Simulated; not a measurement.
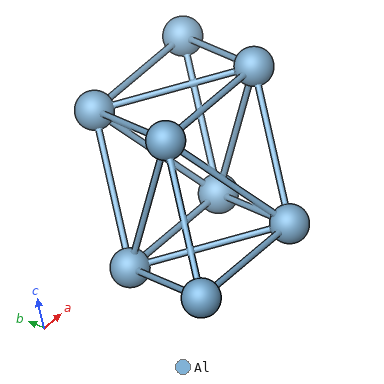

System: Al, space group Fm-3m (No. 225). The picture shows the cell.

Starting cell:
```yaml
crystal:
  lattice:
    - [0.00000, 2.02398, 2.02398]
    - [2.02398, 0.00000, 2.02398]
    - [2.02398, 2.02398, 0.00000]
  atoms:
    - { symbol: Al, position: [0.00000, 0.00000, 0.00000] }
```

Computed with an electronic-structure code: biaxial strain in the xy plane and strain along z of a crystal, fractional coordinates fixed, by plane-wave density functional theory with PAW datasets, free energies less that of the undisturbed cell, pressure positive in compression. Level: PBEsol, no spin polarisation.

- wave cutoff: 420 eV
- k mesh: 20×20×20
- occupations: Gaussian
- smearing width: 0.15 eV
- k shift: (0, 0, 0) (mesh steps)
- start: as given

Describe the result: the map of the energy change and pressure over strain zz and strain xx = yy. The grid: strain zz −0.03, −0.015, 0, 0.015, 0.03 ; strain xx = yy −0.03, −0.015, 0, 0.015, 0.03.

At the origin a neighbouring grid point lies 2.22 meV/atom lower, so the given structure isn't at the minimum of this landscape. The energy change is least, −2.22 meV/atom, at strain zz of 0 and strain xx = yy of −0.015, and largest, 45.41 meV/atom, at strain zz of 0.03 and strain xx = yy of 0.03. Near the origin the softest direction lies along strain zz, turned by about 25° so that strain xx = yy takes the opposite sign; the curvature across the valley is 18.2 times that along it. The pressure is least, −7.09 GPa, at strain zz of 0.03 and strain xx = yy of 0.03, and largest, 6.30 GPa, at strain zz of −0.03 and strain xx = yy of −0.03.

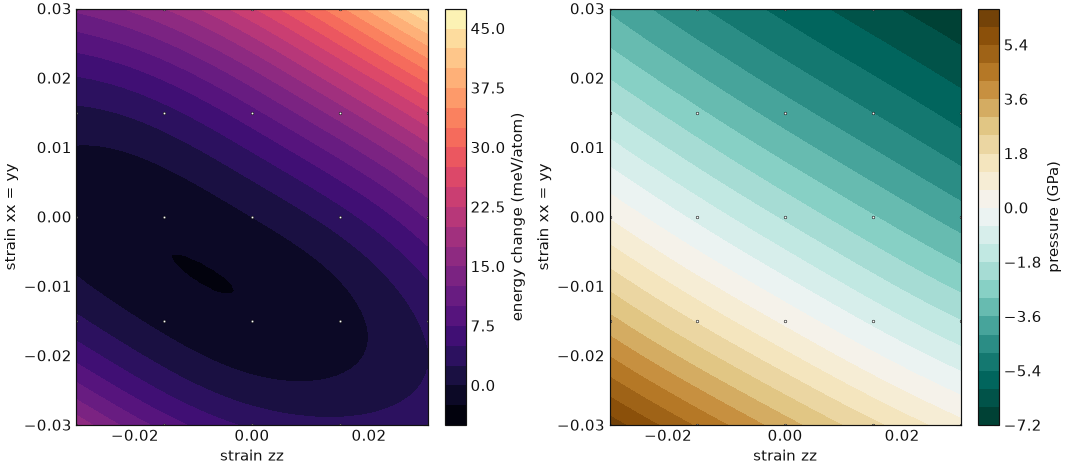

Limits of the calculation: reference crystal is not relaxed.

Timing: 25 of the runs behind this (PBEsol single point) needed 1.7 to 5.7 s of wall time each (median 4.2 s), on one thread of Arm Neoverse N1 or Arm Neoverse V1. Launch command: `dft run input.yaml --threads 1 --pin off --max-ram 2560MiB --backend cpu --events-out ev --progress --plain --runs-dir out`. The hosts were shared with other jobs. The program was a development build.
